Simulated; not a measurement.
# NbC: a relaxation

Aim: a sound relaxation of NbC. The structure is shown as the input types it.

Method: DFT, LDA, PAW with the program's default frozen-core files, scalar-relativistic; relaxation of cell and atoms.

4 further runs of the same task are left out: 3 for a known fault of the program, 1 set aside as unsound or not needed.

### Step 1. The starting structure

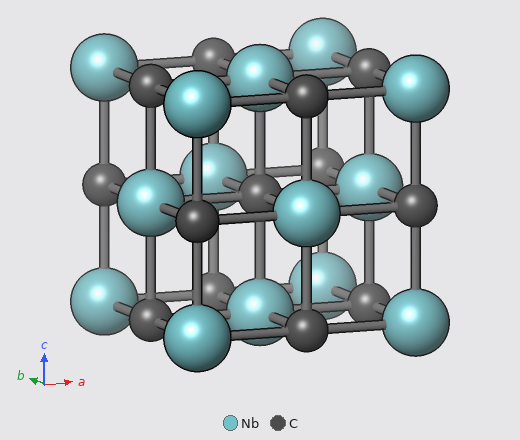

Start, viewed slightly off an axis; niobium teal, carbon dark grey. Atoms on the faces are drawn again on the opposite ones. The cell drawn here is the conventional one.

Structure file:

```
CELL_PARAMETERS angstrom
0.00000 2.23455 2.23455
2.23455 0.00000 2.23455
2.23455 2.23455 0.00000
ATOMIC_POSITIONS crystal
Nb 0.00000 0.00000 0.00000
C 0.50000 0.50000 0.50000
```

### Step 2. Input and run

File input.yaml:

```yaml
crystal:
  lattice:
    - [0.0, 2.23455, 2.23455]
    - [2.23455, 0.0, 2.23455]
    - [2.23455, 2.23455, 0.0]
  atoms:
    - { symbol: Nb, position: [0.0, 0.0, 0.0] }
    - { symbol: C, position: [0.5, 0.5, 0.5] }
kpoints:
  mp_grid: { grid: [18, 18, 18] }
scf:
  occupations: { method: fermi_dirac, width: 0.1 }
  max_iter: 50
hamiltonian:
  xc: lda
  pseudopotentials: { kind: paw }
relax:
  f_tol: 0.002
  max_steps: 80
  cell: {}
output:
  forces: true
  stress: true
basis:
  ENCUT: 0.3
```

On the command line:

```sh
dft run input.yaml --threads 1 --pin off --max-ram 2560MiB --backend cpu --events-out ev --progress --plain --runs-dir out
```

The log of the run:

```text
Error: YAML parse error: error: line 25 column 3: unknown field `ENCUT`, expected one of ecutwfc, ecutrho_ratio, smooth_cutoff_half_width, xc_grid, low_memory, fft_grid_basis, precision, gaussian, splines
  --> <input>:25:3
   |
23 |   stress: true
24 | basis:
25 |   ENCUT: 0.3
   |   ^ unknown field `ENCUT`, expected one of ecutwfc, ecutrho_ratio, smooth_cutoff_half_width, xc_grid, low_memory, fft_grid_basis, precision, gaussian, splines
26 | checkpoint: { write: ck, compress: false, write_wavefunctions: fals…
   |
```

Run time: 0.02 s. Hardware: 1 thread of AMD EPYC 9R45 (Zen 5), shared host; peak memory 0.032 GiB.

### Step 3. What went wrong

The program refused the input before any cycle. It says: «line 25 column 3: unknown field `ENCUT`, expected one of ecutwfc, ecutrho_ratio, smooth_cutoff_half_width, xc_grid, low_memory, ...»

The suspect setting: basis.ENCUT is 0.3. The key belongs to a different code's input format, or to another block.

Fix: delete basis.ENCUT.

### Step 4. Second try

Besides the cure, the input differs in scf.max_iter, output requests.

Changes to input.yaml since step 2:

```diff
@@ -12,3 +12,2 @@
   occupations: { method: fermi_dirac, width: 0.1 }
-  max_iter: 50
 hamiltonian:
@@ -23,3 +22,5 @@
   stress: true
-basis:
-  ENCUT: 0.3
+  write_density: true
+  write_potential: true
+  elf: true
+  volumetric_format: npy
```

On the command line:

```sh
dft run input.yaml --threads 1 --pin off --max-ram 2560MiB --backend cpu --events-out ev --progress --plain --runs-dir out
```

From the output:

```text
[...]
Basis set: ecut = 420 eV, 411 PW (Γ)
[...]
k-points: 195 of 5832
[...]
SCF iter   1: F=—  HF=-4686.833947 eV  |F-HF|=—  |Δ(HF+E_count)|=         —  Δρ=5.89e-3  dr2=2.02e-3  ethr=1.77e-3  ⟨swp⟩=5.1  Hψ=30034  notcnv=0  defer=43
[...]
preconditioner: auto → none  [metal: Δε(μ)=0.005 eV  Ē_g=13.897 eV  σ=0.100 eV  W_gap=0.01  n_scr=8 (ndim 8)  ℏωp=23.6 eV  f_vac=0.000  D(μ)=0.78/eV (n_scr^D=8)  sad-step TF]
SCF iter   2: F=—  HF=-4686.833517 eV  |F-HF|=—  |Δ(HF+E_count)|=   4.29e-4  Δρ=3.35e-3  dr2=7.85e-4  ethr=1.19e-5  ⟨swp⟩=1.4  Hψ=5075  notcnv=0  defer=49
[...]
relax step   1: F+E_penalty+E_count = -4686.83337222 eV  Δ(F+E_penalty+E_count) = +0.000e0 eV  max|allowed force component| = 3.221e-30 eV/Å  Δτ_max = 0.0000 Å  P = -8.821 GPa  Ω = 22.315 Å³  (6 SCF iters, dr2 threshold 1.00e-7 eV, accepted)
[...]
relax step   2: F+E_penalty+E_count = -4686.84708609 eV  Δ(F+E_penalty+E_count) = -1.371e-2 eV  max|allowed force component| = 1.874e-30 eV/Å  Δτ_max = 0.0000 Å  P = +5.251 GPa  Ω = 21.373 Å³  energy of the carried Pulay correction = +1.679e-3 eV  (6 SCF iters
[...]
relax step   3: F+E_penalty+E_count = -4686.85175559 eV  Δ(F+E_penalty+E_count) = -4.670e-3 eV  max|allowed force component| = 1.775e-30 eV/Å  Δτ_max = 0.0000 Å  P = -0.225 GPa  Ω = 21.715 Å³  energy of the carried Pulay correction = +1.061e-3 eV  (6 SCF iters
[...]
relax step   4: F+E_penalty+E_count = -4686.85179141 eV  Δ(F+E_penalty+E_count) = -3.582e-5 eV  max|allowed force component| = 2.038e-30 eV/Å  Δτ_max = 0.0000 Å  P = -0.005 GPa  Ω = 21.701 Å³  energy of the carried Pulay correction = +1.087e-3 eV  (6 SCF iters
[...]
relax step   5: F+E_penalty+E_count = -4686.85081825 eV  Δ(F+E_penalty+E_count) = +9.732e-4 eV  max|allowed force component| = 2.367e-30 eV/Å  Δτ_max = 0.0000 Å  P = -0.064 GPa  Ω = 21.701 Å³  stress off target by 6.41e-2 GPa  SCF on the basis re-selected at t
[...]
relax step   6: F+E_penalty+E_count = -4686.85082665 eV  Δ(F+E_penalty+E_count) = -8.400e-6 eV  max|allowed force component| = 1.841e-30 eV/Å  Δτ_max = 0.0000 Å  P = -0.000 GPa  Ω = 21.697 Å³  energy of the carried Pulay correction = +7.568e-6 eV  (6 SCF iters
[...]
SCF iter   6: F=-4686.850815 eV  HF=-4686.850815 eV  |F-HF|=0.00e0  |Δ(HF+E_count)|=  1.82e-12  Δρ=1.94e-9  dr2=9.23e-16  ethr=1.00e-12  ⟨swp⟩=1.0  Hψ=3315  notcnv=0
SCF iter   7: F=-4686.850815 eV  HF=-4686.850815 eV  |F-HF|=9.09e-13  |Δ(HF+E_count)|=  9.09e-13  Δρ=4.69e-10  dr2=5.56e-17  ethr=1.00e-12  ⟨swp⟩=1.1  Hψ=7430  notcnv=0
[...]
relax step   7: F+E_penalty+E_count = -4686.85081522 eV  Δ(F+E_penalty+E_count) = +1.143e-5 eV  max|allowed force component| = 2.679e-30 eV/Å  Δτ_max = 0.0000 Å  P = -0.000 GPa  Ω = 21.697 Å³  stress off target by 4.47e-4 GPa  SCF on the basis re-selected at t
[...]
SCF converged after 7 iterations
Free energy (F): -4686.850815 eV
[...]
E sigma→0 (E₀):  -4686.838679 eV
[...]
Fermi energy:    19.118013 eV
[...]
  P = ⅓ Tr σ = -0.0004 GPa (-0.004 kbar)
[...]
--- Relaxed structure (5 steps of the walk, 5 accepted, 2 SCFs on fresh bases) ---
[...]
```

Wall time 8.1 s (1 thread of AMD EPYC 9R45 (Zen 5), shared host); peak memory 0.44 GiB.

The maps below are laid out on this run's own conventional cell (a, b, c = 4.427, 4.427, 4.427 Å).

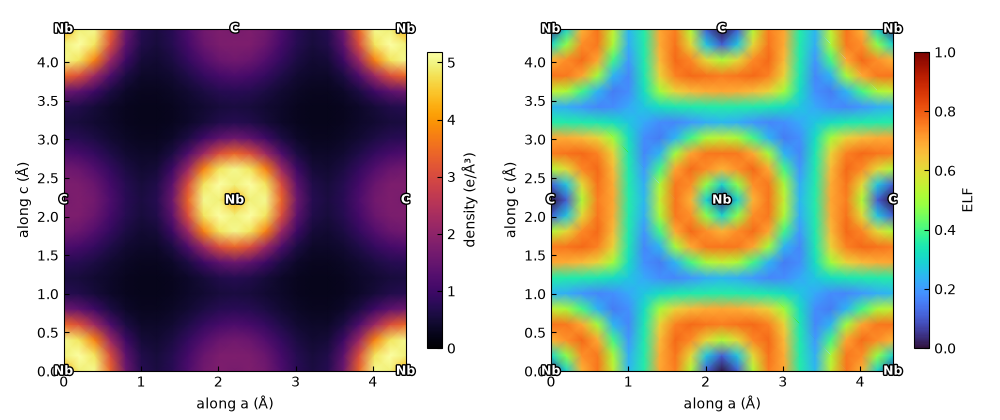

Density (left) and ELF (right) in a lattice plane of the grid's cell (edges 4.43 and 4.43 Å, at 0.000 of the third edge), which holds Nb and C. Only atoms in the plane are labelled. Both are smooth fields of the valence electrons: close to the nuclei they are not physical.

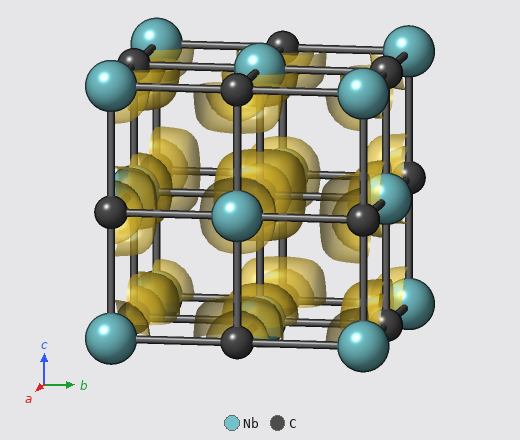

Surface of ELF = 0.72, drawn in one cell.

The highest ELF values outside the cores: 0.78 in the shell around C, 0.7 Å from C.

### Step 5. Outcome

| quantity | value |
| --- | --- |
| first try | refused |
| cause | a key that the program doesn't have there |
| second try | converged |
| energy (zero set by the potentials) | -4686.8508 eV |
| pressure | 0.00 GPa |
| gap on the mesh | none (metal on this mesh) |
| largest force | 0.000 eV/Å |

In words: With the input mended the run converges.
